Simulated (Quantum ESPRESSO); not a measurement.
**Single-point calculation, with input and output: InGaP2 (part 1 of 3)**

- system: InGaP2 (R3m, 4 atoms in the cell)
- method: Kohn-Sham DFT of a periodic cell, LDA, GBRV 1.5 LDA, no spin polarisation (Quantum ESPRESSO 7.5)

The structure derives from a Materials Project entry.

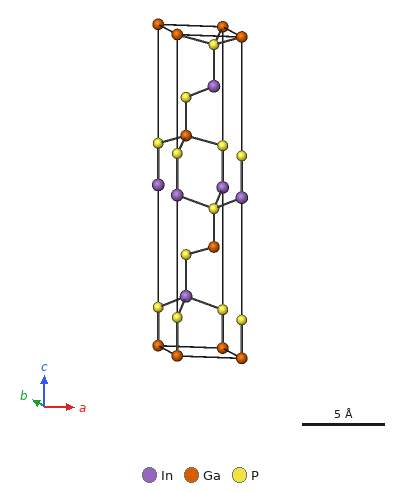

Figure 1. The input geometry (ball-and-stick view of the cell 3 times as large as that of the calculation, set on its symmetry axes, seen slightly off an axis). An atom can appear more than once, as a periodic image. Near neighbours in the periodic cell (some may lie outside the picture): In has 4 P at 2.52 to 2.58 Å; Ga has 4 P at 2.38 to 2.45 Å; P has 3 Ga at 2.45 Å and 1 In at 2.58 Å; P has 1 Ga at 2.38 Å and 3 In at 2.52 Å.

### The input
```
&CONTROL
  calculation = 'scf'
  prefix = 'pwscf'
  outdir = './tmp'
  pseudo_dir = './pseudo'
  tstress = .true.
  disk_io = 'nowf'
/
&SYSTEM
  ibrav = 0
  nat = 4
  ntyp = 3
  ecutwfc = 56
  ecutrho = 448
  nbnd = 30
  occupations = 'smearing'
  smearing = 'fd'
  degauss = 0.00367493
/
&ELECTRONS
  conv_thr = 8d-10
  electron_maxstep = 120
  mixing_beta = 0.5
/
ATOMIC_SPECIES
In   114.8180 in_lda_v1.4.uspp.F.UPF
Ga    69.7230 ga_lda_v1.4.uspp.F.UPF
P     30.9738 p_lda_v1.5.uspp.F.UPF
CELL_PARAMETERS angstrom
   2.0273717651    1.1705036343    6.6343427726
  -2.0273717651    1.1705036343    6.6343427726
   0.0000000000   -2.3410072687    6.6343427726
ATOMIC_POSITIONS crystal
In     0.4997530000    0.4997530000    0.4997530000
Ga     0.9997810000    0.9997810000    0.9997810000
P      0.3700420000    0.3700420000    0.3700420000
P      0.8804250000    0.8804250000    0.8804250000
K_POINTS automatic
8 8 8 0 0 0
```

Command:
```bash
OMP_NUM_THREADS=1 mpirun -n 2 pw.x -nk 2 -in pw.in > pw.out
```

### Log
```
This program is part of the open-source Quantum ESPRESSO suite
     for quantum simulation of materials; please cite
         "P. Giannozzi et al., J. Phys.:Condens. Matter 21 395502 (2009);
         "P. Giannozzi et al., J. Phys.:Condens. Matter 29 465901 (2017);
         "P. Giannozzi et al., J. Chem. Phys. 152 154105 (2020);
          URL
     in publications or presentations arising from this work. More details at

     Message from routine setup:
     using ibrav=0 with symmetry is DISCOURAGED, use correct ibrav instead

     K-points division:     npool     =       2
     Subspace diagonalization in iterative solution of the eigenvalue problem:
     a serial algorithm will be used

     G-vector sticks info
     --------------------
     sticks:   dense  smooth     PW     G-vecs:    dense   smooth      PW
     Sum        3469    1735    539               102139    36143    6219

     Using Slab Decomposition

     bravais-lattice index     =            0
     lattice parameter (alat)  =      13.2947  a.u.
     unit-cell volume          =     637.4585 (a.u.)^3
     number of atoms/cell      =            4
     number of atomic types    =            3
     number of electrons       =        42.00
     number of Kohn-Sham states=           30
     kinetic-energy cutoff     =      56.0000  Ry
     charge density cutoff     =     448.0000  Ry
     scf convergence threshold =      8.0E-10
     mixing beta               =       0.5000
     number of iterations used =            8  plain     mixing
     Exchange-correlation=  SLA  PZ   NOGX NOGC
                           (   1   1   0   0   0   0   0)

     celldm(1)=  13.294706  celldm(2)=   0.000000  celldm(3)=   0.000000
     celldm(4)=   0.000000  celldm(5)=   0.000000  celldm(6)=   0.000000

     crystal axes: (cart. coord. in units of alat)
               a(1) = (   0.288173   0.166377   0.943014 )
               a(2) = (  -0.288173   0.166377   0.943014 )
               a(3) = (   0.000000  -0.332754   0.943014 )

     reciprocal axes: (cart. coord. in units 2 pi/alat)
               b(1) = (  1.735068  1.001742  0.353477 )
               b(2) = ( -1.735068  1.001742  0.353477 )
               b(3) = ( -0.000000 -2.003484  0.353477 )

     PseudoPot. # 1 for In read from file:
     in_lda_v1.4.uspp.F.UPF
     Pseudo is Ultrasoft + core correction, Zval = 13.0
     Generated by new atomic code, or converted to UPF format
     Using radial grid of  889 points,  6 beta functions with:
                l(1) =   0
                l(2) =   0
                l(3) =   1
                l(4) =   1
                l(5) =   2
                l(6) =   2
     Q(r) pseudized with  6 coefficients,  rinner =    1.400   1.400   1.400
                                                       1.400   1.400

     PseudoPot. # 2 for Ga read from file:
     ga_lda_v1.4.uspp.F.UPF
     Pseudo is Ultrasoft + core correction, Zval = 19.0
     Generated by new atomic code, or converted to UPF format
     Using radial grid of  871 points,  6 beta functions with:
                l(1) =   0
                l(2) =   0
                l(3) =   1
                l(4) =   1
                l(5) =   2
                l(6) =   2
     Q(r) pseudized with  8 coefficients,  rinner =    1.250   1.250   1.250
                                                       1.250   1.250

     PseudoPot. # 3 for P  read from file:
     p_lda_v1.5.uspp.F.UPF
     Pseudo is Ultrasoft + core correction, Zval =  5.0
     Generated by new atomic code, or converted to UPF format
     Using radial grid of  903 points,  6 beta functions with:
                l(1) =   0
                l(2) =   0
                l(3) =   1
                l(4) =   1
                l(5) =   2
                l(6) =   2
     Q(r) pseudized with  8 coefficients,  rinner =    1.300   1.300   1.300
                                                       1.300   1.300

     atomic species   valence    mass     pseudopotential
     In               13.00   114.81800     In( 1.00)
     Ga               19.00    69.72300     Ga( 1.00)
     P                 5.00    30.97380     P ( 1.00)

      6 Sym. Ops. (no inversion) found

   Cartesian axes

     site n.     atom                  positions (alat units)
         1        In     tau(   1) = (   0.0000000  -0.0000000   1.4138219  )
         2        Ga     tau(   2) = (  -0.0000000  -0.0000000   2.8284218  )
         3        P      tau(   3) = (  -0.0000000  -0.0000000   1.0468641  )
         4        P      tau(   4) = (  -0.0000000  -0.0000000   2.4907587  )

     number of k points=    65  Fermi-Dirac smearing, width (Ry)=  0.0037
                       cart. coord. in units 2pi/alat
        k(    1) = (   0.0000000   0.0000000   0.0000000), wk =   0.0039062
        k(    2) = (  -0.0000000  -0.2504355   0.0441846), wk =   0.0234375
        k(    3) = (  -0.0000000  -0.5008710   0.0883692), wk =   0.0234375
        k(    4) = (  -0.0000000  -0.7513064   0.1325537), wk =   0.0234375
        k(    5) = (   0.0000000   1.0017419  -0.1767383), wk =   0.0117188
        k(    6) = (  -0.2168835  -0.1252177   0.0883692), wk =   0.0234375
        k(    7) = (  -0.2168835  -0.3756532   0.1325537), wk =   0.0468750
        k(    8) = (  -0.2168835  -0.6260887   0.1767383), wk =   0.0468750
        k(    9) = (  -0.2168835   1.1269597  -0.1325537), wk =   0.0468750
        k(   10) = (  -0.2168835   0.8765242  -0.0883692), wk =   0.0468750
        k(   11) = (  -0.2168835   0.6260887  -0.0441846), wk =   0.0468750
        k(   12) = (  -0.2168835   0.3756532   0.0000000), wk =   0.0234375
        k(   13) = (  -0.4337670  -0.2504355   0.1767383), wk =   0.0234375
        k(   14) = (  -0.4337670  -0.5008710   0.2209229), wk =   0.0468750
        k(   15) = (  -0.4337670   1.2521774  -0.0883692), wk =   0.0468750
        k(   16) = (  -0.4337670   1.0017419  -0.0441846), wk =   0.0468750
        k(   17) = (  -0.4337670   0.7513064   0.0000000), wk =   0.0234375
        k(   18) = (  -0.6506505  -0.3756532   0.2651075), wk =   0.0234375
        k(   19) = (  -0.6506505   1.3773952  -0.0441846), wk =   0.0468750
        k(   20) = (  -0.6506505   1.1269597   0.0000000), wk =   0.0234375
        k(   21) = (   0.8675340   0.5008710  -0.3534766), wk =   0.0117188
        k(   22) = (  -0.0000000   0.0000000   0.1325537), wk =   0.0078125
        k(   23) = (  -0.0000000  -0.2504355   0.1767383), wk =   0.0234375
        k(   24) = (  -0.0000000  -0.5008710   0.2209229), wk =   0.0234375
        k(   25) = (   0.0000000   1.2521774  -0.0883692), wk =   0.0234375
        k(   26) = (   0.0000000   1.0017419  -0.0441846), wk =   0.0234375
        k(   27) = (   0.0000000   0.7513064   0.0000000), wk =   0.0234375
        k(   28) = (   0.0000000   0.5008710   0.0441846), wk =   0.0234375
        k(   29) = (  -0.2168835  -0.1252177   0.2209229), wk =   0.0234375
        k(   30) = (  -0.2168835  -0.3756532   0.2651075), wk =   0.0468750
        k(   31) = (  -0.2168835   1.3773952  -0.0441846), wk =   0.0468750
        k(   32) = (  -0.2168835   1.1269597   0.0000000), wk =   0.0468750
        k(   33) = (  -0.2168835   0.8765242   0.0441846), wk =   0.0468750
        k(   34) = (  -0.2168835   0.6260887   0.0883692), wk =   0.0468750
        k(   35) = (  -0.4337670  -0.2504355   0.3092921), wk =   0.0234375
        k(   36) = (  -0.4337670   1.5026129   0.0000000), wk =   0.0468750
        k(   37) = (  -0.4337670   1.2521774   0.0441846), wk =   0.0468750
        k(   38) = (  -0.4337670   1.0017419   0.0883692), wk =   0.0468750
        k(   39) = (  -0.4337670   0.7513064   0.1325537), wk =   0.0468750
        k(   40) = (   1.0844175   0.6260887  -0.3092921), wk =   0.0234375
        k(   41) = (   1.0844175   0.3756532  -0.2651075), wk =   0.0468750
        k(   42) = (   1.0844175   0.1252177  -0.2209229), wk =   0.0468750
        k(   43) = (   1.0844175  -0.1252177  -0.1767383), wk =   0.0234375
        k(   44) = (   0.8675340   0.5008710  -0.2209229), wk =   0.0234375
        k(   45) = (   0.8675340   0.2504355  -0.1767383), wk =   0.0468750
        k(   46) = (   0.6506505   0.3756532  -0.1325537), wk =   0.0234375
        k(   47) = (  -0.0000000   0.0000000   0.2651075), wk =   0.0078125
        k(   48) = (  -0.0000000  -0.2504355   0.3092921), wk =   0.0234375
        k(   49) = (   0.0000000   1.5026129   0.0000000), wk =   0.0234375
        k(   50) = (   0.0000000   1.2521774   0.0441846), wk =   0.0234375
        k(   51) = (   0.0000000   1.0017419   0.0883692), wk =   0.0234375
        k(   52) = (  -0.2168835  -0.1252177   0.3534766), wk =   0.0234375
        k(   53) = (  -0.2168835   1.6278306   0.0441846), wk =   0.0468750
        k(   54) = (  -0.2168835   1.3773952   0.0883692), wk =   0.0468750
        k(   55) = (  -0.2168835   1.1269597   0.1325537), wk =   0.0468750
        k(   56) = (   1.3013009   0.7513064  -0.2651075), wk =   0.0234375
        k(   57) = (   1.3013009   0.5008710  -0.2209229), wk =   0.0468750
        k(   58) = (   1.3013009   0.2504355  -0.1767383), wk =   0.0234375
        k(   59) = (   1.0844175   0.6260887  -0.1767383), wk =   0.0234375
        k(   60) = (  -0.0000000   0.0000000   0.3976612), wk =   0.0078125
        k(   61) = (   0.0000000   1.7530484   0.0883692), wk =   0.0234375
        k(   62) = (   0.0000000   1.5026129   0.1325537), wk =   0.0234375
        k(   63) = (   1.5181844   0.8765242  -0.2209229), wk =   0.0234375
        k(   64) = (   1.5181844   0.6260887  -0.1767383), wk =   0.0234375
        k(   65) = (   0.0000000   0.0000000  -0.5302149), wk =   0.0039062

     Dense  grid:   102139 G-vectors     FFT dimensions: (  90,  90,  90)

     Smooth grid:    36143 G-vectors     FFT dimensions: (  64,  64,  64)

     Initial potential from superposition of free atoms

     starting charge      39.4997, renormalised to      42.0000
     Starting wfcs are   29 randomized atomic wfcs +    1 random wfcs

     Self-consistent Calculation

     iteration #  1     ecut=    56.00 Ry     beta= 0.50
     Davidson diagonalization with overlap
     ethr =  1.00E-02,  avg # of iterations =  5.4

     total energy              =    -501.04053410 Ry
     estimated scf accuracy    <     117.64414806 Ry

     iteration #  2     ecut=    56.00 Ry     beta= 0.50
     Davidson diagonalization with overlap
     ethr =  1.00E-02,  avg # of iterations =  8.8

     total energy              =    -544.89131514 Ry
     estimated scf accuracy    <     390.09549644 Ry

     iteration #  3     ecut=    56.00 Ry     beta= 0.50
     Davidson diagonalization with overlap
     ethr =  1.00E-02,  avg # of iterations =  7.9

     total energy              =    -572.54722667 Ry
     estimated scf accuracy    <      75.69158613 Ry

     iteration #  4     ecut=    56.00 Ry     beta= 0.50
     Davidson diagonalization with overlap
     ethr =  1.00E-02,  avg # of iterations =  3.6

     total energy              =    -580.22629218 Ry
     estimated scf accuracy    <       7.15752835 Ry

     iteration #  5     ecut=    56.00 Ry     beta= 0.50
     Davidson diagonalization with overlap
     ethr =  1.00E-02,  avg # of iterations =  1.0

     total energy              =    -580.15453907 Ry
     estimated scf accuracy    <       2.80806429 Ry

     iteration #  6     ecut=    56.00 Ry     beta= 0.50
     Davidson diagonalization with overlap
     ethr =  6.69E-03,  avg # of iterations =  1.0

     total energy              =    -579.84803128 Ry
     estimated scf accuracy    <       2.25056780 Ry

     iteration #  7     ecut=    56.00 Ry     beta= 0.50
     Davidson diagonalization with overlap
     ethr =  5.36E-03,  avg # of iterations =  1.0

     total energy              =    -579.31809384 Ry
     estimated scf accuracy    <       1.45376537 Ry

     iteration #  8     ecut=    56.00 Ry     beta= 0.50
     Davidson diagonalization with overlap
     ethr =  3.46E-03,  avg # of iterations =  1.4

     total energy              =    -579.30157545 Ry
     estimated scf accuracy    <       0.31714371 Ry

     iteration #  9     ecut=    56.00 Ry     beta= 0.50
     Davidson diagonalization with overlap
     ethr =  7.55E-04,  avg # of iterations =  2.4

     total energy              =    -579.29882849 Ry
     estimated scf accuracy    <       0.09155050 Ry

     iteration # 10     ecut=    56.00 Ry     beta= 0.50
     Davidson diagonalization with overlap
     ethr =  2.18E-04,  avg # of iterations =  3.3

     total energy              =    -579.27771748 Ry
     estimated scf accuracy    <       0.04037048 Ry

     iteration # 11     ecut=    56.00 Ry     beta= 0.50
     Davidson diagonalization with overlap
     ethr =  9.61E-05,  avg # of iterations =  3.6

     total energy              =    -579.28674207 Ry
     estimated scf accuracy    <       0.00088847 Ry

     iteration # 12     ecut=    56.00 Ry     beta= 0.50
     Davidson diagonalization with overlap
     ethr =  2.12E-06,  avg # of iterations =  7.6

     total energy              =    -579.28671911 Ry
     estimated scf accuracy    <       0.00026296 Ry

     iteration # 13     ecut=    56.00 Ry     beta= 0.50
     Davidson diagonalization with overlap
     ethr =  6.26E-07,  avg # of iterations =  2.9

     total energy              =    -579.28678164 Ry
     estimated scf accuracy    <       0.00002703 Ry

     iteration # 14     ecut=    56.00 Ry     beta= 0.50
     Davidson diagonalization with overlap
     ethr =  6.44E-08,  avg # of iterations =  4.7

     total energy              =    -579.28679746 Ry
     estimated scf accuracy    <       0.00000238 Ry

     iteration # 15     ecut=    56.00 Ry     beta= 0.50
     Davidson diagonalization with overlap
     ethr =  5.66E-09,  avg # of iterations =  3.4

     total energy              =    -579.28679862 Ry
     estimated scf accuracy    <       0.00000017 Ry

     iteration # 16     ecut=    56.00 Ry     beta= 0.50
     Davidson diagonalization with overlap
     ethr =  4.02E-10,  avg # of iterations =  3.5

     total energy              =    -579.28679869 Ry
     estimated scf accuracy    <          2.7E-09 Ry

     iteration # 17     ecut=    56.00 Ry     beta= 0.50
     Davidson diagonalization with overlap
     ethr =  6.51E-12,  avg # of iterations =  6.9

     total energy              =    -579.28679870 Ry
     estimated scf accuracy    <          1.3E-09 Ry

     iteration # 18     ecut=    56.00 Ry     beta= 0.50
     Davidson diagonalization with overlap
     ethr =  3.18E-12,  avg # of iterations =  2.0

     End of self-consistent calculation

          k = 0.0000 0.0000 0.0000 (  4493 PWs)   bands (ev):

   -87.1924 -87.1924 -87.1920  -8.1015  -8.0436  -8.0436  -7.9849  -7.9849
    -7.5116  -7.4543  -7.4543  -7.3123  -7.3123  -5.1783  -3.3599   0.4868
     5.4833   5.4833   6.4652   6.6604   6.6604   7.0109   8.0601  10.3628
    10.3628  10.4258  11.3492  11.3492  13.9433  14.6087

          k =-0.0000-0.2504 0.0442 (  4491 PWs)   bands (ev):

   -87.1924 -87.1924 -87.1920  -8.0998  -8.0481  -8.0399  -7.9865  -7.9843
    -7.5183  -7.4552  -7.4441  -7.3182  -7.3110  -5.0120  -3.2504   0.5806
     4.3973   5.2786   5.2977   6.2804   6.3342   8.1464   8.8827  10.1252
    10.8127  10.8366  11.1343  11.8028  14.0360  14.9615

          k =-0.0000-0.5009 0.0884 (  4503 PWs)   bands (ev):

   -87.1924 -87.1924 -87.1920  -8.0977  -8.0572  -8.0316  -7.9903  -7.9825
    -7.5498  -7.4411  -7.4220  -7.3306  -7.3052  -4.5383  -2.9746   0.7229
     3.1112   3.6494   4.9271   5.5735   5.7184   8.7356   9.4590   9.9875
    11.4606  11.8080  11.9143  12.8471  13.4466  14.2497

          k =-0.0000-0.7513 0.1326 (  4533 PWs)   bands (ev):

   -87.1924 -87.1924 -87.1920  -8.0996  -8.0626  -8.0244  -7.9938  -7.9795
    -7.5858  -7.4225  -7.4049  -7.3403  -7.2941  -3.8407  -2.7728   0.5973
     2.0104   3.0552   4.6293   4.6334   5.2237   8.5976   9.4388  10.3920
    11.6200  12.0491  12.6225  13.5360  13.6860  14.4604

          k = 0.0000 1.0017-0.1767 (  4522 PWs)   bands (ev):

   -87.1924 -87.1924 -87.1920  -8.1018  -8.0636  -8.0218  -7.9952  -7.9778
    -7.6005  -7.4155  -7.3996  -7.3430  -7.2876  -3.2257  -2.9801   0.6279
     1.2335   3.6210   3.7491   4.5301   5.0375   8.5111   9.3682  10.8507
    11.0758  12.2948  13.0371  13.0418  13.3926  15.8957

          k =-0.2169-0.1252 0.0884 (  4497 PWs)   bands (ev):

   -87.1924 -87.1924 -87.1920  -8.0998  -8.0480  -8.0400  -7.9864  -7.9844
    -7.5183  -7.4555  -7.4440  -7.3182  -7.3109  -4.9977  -3.2877   0.6414
     4.4329   5.1356   5.2240   6.3554   6.4638   8.0159   8.8394  10.5164
    10.6768  10.7406  11.0667  11.8821  13.7920  15.3988

          k =-0.2169-0.3757 0.1326 (  4504 PWs)   bands (ev):

   -87.1924 -87.1924 -87.1920  -8.0978  -8.0550  -8.0342  -7.9889  -7.9835
    -7.5374  -7.4501  -7.4264  -7.3264  -7.3083  -4.6651  -3.1189   0.7993
     3.4642   4.0240   4.8504   5.5614   6.1225   8.8195   9.5731  10.2363
    10.7198  11.4137  11.7352  12.3414  13.5123  14.3728

          k =-0.2169-0.6261 0.1767 (  4514 PWs)   bands (ev):

   -87.1924 -87.1924 -87.1920  -8.0968  -8.0626  -8.0274  -7.9919  -7.9818
    -7.5686  -7.4331  -7.4091  -7.3353  -7.3017  -4.0659  -2.8602   0.7461
     2.4775   3.1848   4.3446   4.6589   5.4795   9.3880   9.8975  10.1986
    11.4267  11.6947  11.9076  12.6857  14.1160  14.3410

          k =-0.2169 1.1270-0.1326 (  4504 PWs)   bands (ev):

   -87.1924 -87.1924 -87.1920  -8.0984  -8.0656  -8.0236  -7.9937  -7.9799
    -7.5910  -7.4174  -7.4034  -7.3392  -7.2947  -3.3411  -2.8509   0.5811
     1.4542   3.3531   3.7834   4.4154   4.8255   9.3255  10.0759  10.3534
    11.0100  11.7677  12.3456  13.7063  14.3765  14.5654

          k =-0.2169 0.8765-0.0884 (  4513 PWs)   bands (ev):

   -87.1924 -87.1924 -87.1920  -8.0984  -8.0656  -8.0237  -7.9937  -7.9799
    -7.5907  -7.4183  -7.4031  -7.3391  -7.2947  -3.4295  -2.7227   0.5413
     1.4253   3.2800   3.8393   4.2290   5.1000   9.2801   9.9136  10.7037
    11.0270  11.7953  12.3888  13.1350  14.1222  15.0666

          k =-0.2169 0.6261-0.0442 (  4500 PWs)   bands (ev):

   -87.1924 -87.1924 -87.1920  -8.0968  -8.0626  -8.0276  -7.9918  -7.9818
    -7.5677  -7.4344  -7.4088  -7.3351  -7.3017  -4.1324  -2.7137   0.5953
     2.4641   3.1835   4.2245   4.6334   5.8222   9.1992   9.7969  10.6738
    11.3273  11.7860  12.0018  12.4690  13.6068  14.3882

          k =-0.2169 0.3757 0.0000 (  4493 PWs)   bands (ev):

   -87.1924 -87.1924 -87.1920  -8.0977  -8.0550  -8.0343  -7.9889  -7.9835
    -7.5365  -7.4508  -7.4263  -7.3263  -7.3083  -4.7066  -3.0143   0.6383
     3.4827   4.1057   4.7951   5.4936   6.3374   8.7454   9.5992  10.4199
    10.7095  11.0422  11.7062  12.4976  13.8508  14.5411

          k =-0.4338-0.2504 0.1767 (  4501 PWs)   bands (ev):
```

Timing: the LDA single point behind this (4 atoms in its input) took 5.1 min (wall time) on 2 MPI ranks of Intel Xeon Platinum 8488C (Sapphire Rapids). The host was shared, so the time is rough.
